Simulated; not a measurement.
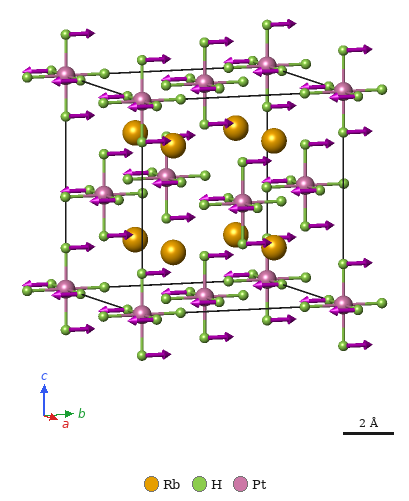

One vibrational mode of solid Rb2H6Pt at the zone centre. The purple arrows give the relative displacements of the atoms. Style: ball-and-stick. Shown: the conventional cell (4 times the calculation's cell), slightly off an axis. Lengths and directions refer to the drawn axes. Only the shorter bonds are drawn.

Level of theory: DFT PBE, scalar-relativistic, plane waves, PAW. Set-up: plane-wave cutoff 420 eV; k-point mesh 6 × 6 × 6; occupations gaussian; smearing width 0.05 eV; no spin polarisation.

Frequencies are those without the non-analytic (LO–TO) term.

> Give the symmetry, activity and frequency of this mode.

This is the T₂u mode (triply degenerate; one member of the set is drawn) at 98.0 meV, optical level 5 of 9, counted from below, silent by symmetry (neither infrared- nor Raman-active). The Rb and Pt atoms stay at rest; atoms of one kind move against one another, with no net shift of their sublattice.

The PBE phonon run behind this needed 38 s of wall time on 2 threads of Arm Neoverse V1, with a peak memory of 0.59 GiB. The command was `dft run input.yaml --threads 2 --pin off --max-ram 5120MiB --backend cpu --events-out ev --progress --plain --runs-dir out`. The host was shared with other jobs. The program was a development build.
